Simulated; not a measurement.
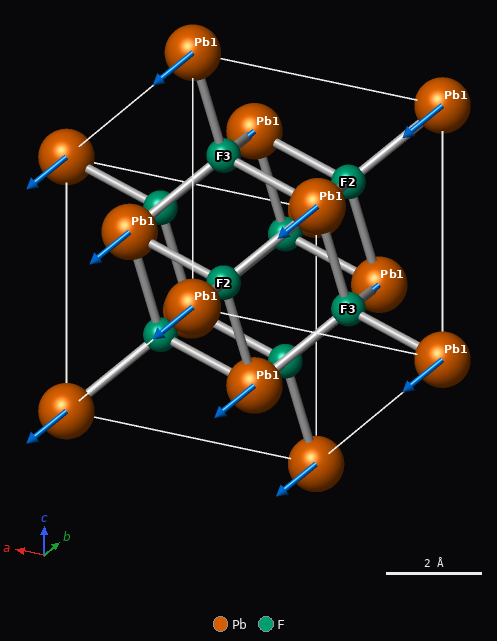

Energy scan for a crystal of PbF2 (Fm-3m), in which the whole Pb sublattice is shifted rigidly, towards the nearest copy of atom 2 (F) at 2.572 Å, all else fixed. The picture shows the reference cell. The blue arrows give the direction of positive displacement. A ball-and-stick model of the conventional cell (4 times the calculation's cell), seen from a free direction. Lengths and directions refer to the drawn axes.

Level of theory: DFT PBE, scalar-relativistic, plane waves, PAW. Settings: plane-wave cutoff 420 eV; k-point mesh 8 × 8 × 8; occupations gaussian; smearing width 0.05 eV; no spin polarisation. Energies (free energies at the smearing named) are counted from the cell as listed in its source, which wasn't relaxed.

Input file:
```yaml
crystal:
  lattice:
    - [0.0, 2.96985, 2.96985]
    - [2.96985, 0.0, 2.96985]
    - [2.96985, 2.96985, 0.0]
  atoms:
    - { symbol: Pb, position: [0.0, 0.0, 0.0] }
    - { symbol: F, position: [0.25, 0.25, 0.25] }
    - { symbol: F, position: [0.75, 0.75, 0.75] }
basis:
  ecutwfc: 420
kpoints:
  mp_grid: { grid: [8, 8, 8] }
hamiltonian:
  xc: pbe
scf:
  occupations: { method: gaussian, width: 0.05 }
output:
  forces: true
  stress: true
  eigenvalues: true
  write_density: true
  write_potential: true
  elf: true
  volumetric_format: npy
```

Launched with:
```bash
dft run input.yaml --threads 1 --pin off --max-ram 2560MiB --backend cpu --events-out ev --progress --plain --runs-dir out
```

### Predict the energy profile (the displacement: −0.5000, −0.3750, −0.2500, −0.1250, 0.0000, 0.0625, 0.1250, 0.1875, 0.2500, 0.3125, 0.3750, 0.4375, 0.5000 Å).

```csv
displacement (Å),energy change (meV/cell)
−0.5000,376
−0.3750,160
−0.2500,57
−0.1250,12
0.0000,0
0.0625,3
0.1250,12
0.1875,30
0.2500,57
0.3125,99
0.3750,160
0.4375,249
0.5000,376
```

Points that are alike by symmetry were computed once.

The lowest computed point lies at the displacement 0.00 Å (0 meV/cell). At the ends of the scan the energy is 376 meV/cell (−0.50 Å) and 376 meV/cell (0.50 Å). The curvature at zero is about 1.6 eV/Å² per cell. The well is symmetric. At the highest point the shortest interatomic distance is 2.07 Å, against 2.57 Å in the reference. The distortion takes the space group from Fm-3m to R3m.

Time and hardware: 7 of the runs behind this (PBE single point; inputs of 3 atoms) took 2.1 to 7.5 s of wall time each (median 5.2 s), on one thread of Arm Neoverse V1. The hosts were shared with other jobs. The program was a development build.
